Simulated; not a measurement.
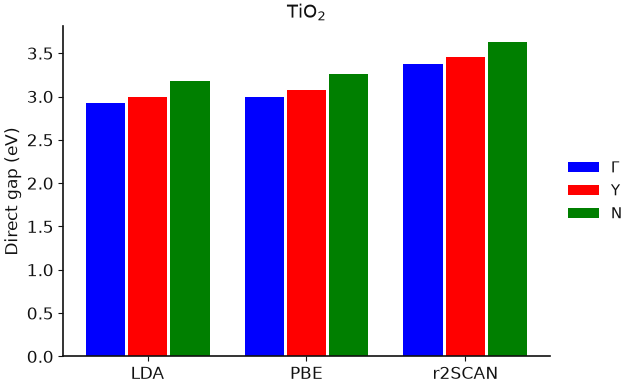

Direct gap at each named k point, by several methods on one cell of TiO₂, space group C2/m (No. 12), 12 atoms in the primitive cell, volume scaled by a factor 0.98; a = 6.39 Å, b = 6.39 Å, c = 6.57 Å, α = 106.18°, β = 106.18°, γ = 34.04°. All runs are without spin-orbit coupling and carry no moments. In reduced coordinates of the cell that was run, Y is (−0.5, −0.5, −1) and N is (−0.5, 0, −0.5). The smallest gap is indirect or lies off these points.

> Does r2SCAN open these direct gaps by one amount over PBE?

The shifts are +0.38 eV at Γ, +0.38 eV at Y and +0.37 eV at N, and at points that aren't plotted +0.40 eV (Z), +0.37 eV (M) and +0.40 eV (L): over the named points that both runs hold, a spread of 0.03 eV on a mean of 0.38 eV, so one shift describes them well.

> How do the methods rank at Γ?

From low to high: LDA 2.92, PBE 3.00, r2SCAN 3.38 eV.

| method | program | Γ (eV) | Y (eV) | N (eV) |
| --- | --- | --- | --- | --- |
| LDA | unnamed code | 2.92 | 3.00 | 3.18 |
| PBE | unnamed code | 3.00 | 3.08 | 3.26 |
| r2SCAN | unnamed code | 3.38 | 3.46 | 3.63 |

Settings. LDA: built-in PAW, 8×8×4 k mesh, 420 eV cutoff, Fermi-Dirac smearing of 0.05 eV. PBE: PBE with D4 dispersion, built-in PAW, 8×8×4 k mesh, 420 eV cutoff, Fermi-Dirac smearing of 0.05 eV. r2SCAN: built-in PAW, 8×8×4 k mesh, 500 eV cutoff, Fermi-Dirac smearing of 0.05 eV.

These are three of the 9 methods that were run on this cell. LDA, GGA and most meta-GGA functionals understate gaps. The usual form of TiO2 is rutile or anatase. LDA and r2SCAN: the PAW data sets were made with another functional. Over all k points computed the smallest gap is 2.73 eV in LDA, 2.82 eV in PBE and 3.19 eV in r2SCAN, from the valence top at a point off the named ones to the conduction bottom at Γ. In reduced coordinates of the cell that was run, Z is (0, 0, 0.5), M is (−0.5, 0, 0) and L is (−0.5, −0.5, −0.5).

Time and hardware: 3 timed runs behind this (inputs of 12 atoms) took 15 to 32 s of wall time each, on 2 threads of AMD EPYC 7B13 (Zen 3) or Arm Neoverse V2. Of these: PBE+D4 single point, 22 s; r2SCAN single point, 32 s. Launch command: `dft run input.yaml --threads 2 --pin off --max-ram 5120MiB --backend cpu --events-out ev --progress --plain --runs-dir out`. Each time covers all that its run computed. The hosts were shared, and the program was a development build.
